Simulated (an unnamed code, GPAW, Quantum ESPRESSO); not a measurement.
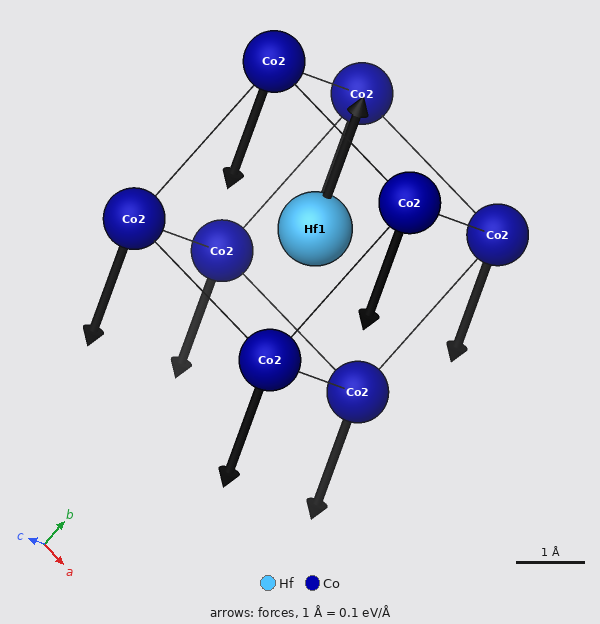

HfCo (2 atoms) with its atoms moved off their places at random, by some hundredths of an ångström. The arrows are the forces from GPAW (PAW data 1.2.1). The parent cell is a structure as deposited in the Crystallography Open Database.

```
Hf Co
1.0
     3.16400    0.00000    0.00000
     0.00000    3.16400    0.00000
     0.00000    0.00000    3.16400
Hf Co
1 1
Direct
  0.50219 0.49562 0.50470
  0.99985 0.00587 0.00876
```

The same cell was run in three programs or potential sets. Alike in all runs: functional PBE; k mesh 8 × 8 × 8 on the run's cell of 2 atoms; occupations fermi-dirac, width 0.05 eV; collinear spin, ferromagnetic start; no spin-orbit coupling. The table gives the Cartesian components of the force on Hf1; with the net force removed, that on Co2 is equal and opposite.

| program | Fx on Hf1 (eV/Å) | Fy on Hf1 (eV/Å) | Fz on Hf1 (eV/Å) |
| --- | --- | --- | --- |
| GPAW (PAW data 1.2.1) | -0.037 | 0.160 | 0.064 |
| unnamed-code LAPW (all-electron) | -0.036 | 0.158 | 0.063 |
| Quantum ESPRESSO (SSSP 1.3 efficiency) | ? | ? | ? |

### What does Quantum ESPRESSO (SSSP 1.3 efficiency) give?

(-0.036, 0.156, 0.062) eV/Å on Hf1. The medians of the other rows are -0.036, 0.159, 0.063 eV/Å.

### How well do the programs agree?

The size of the force spans 0.172 to 0.176 eV/Å. Against the median force vectors, the rows deviate by 0.002 eV/Å rms as a rule and by 0.003 eV/Å at most. With one functional throughout, the spread comes from potentials, basis sets and numerical settings, or from slightly different magnetic solutions. Deviations count direction as well as size.

Wall-clock times with 2 atoms in the input: PBE single point in the unnamed code, 7 min on 2 threads of Intel Xeon at 2.5 GHz (Skylake/Cascade Lake). The times give a sense of scale. The hosts were shared with other jobs. The unnamed code was a development build. The version of Quantum ESPRESSO was 7.5.
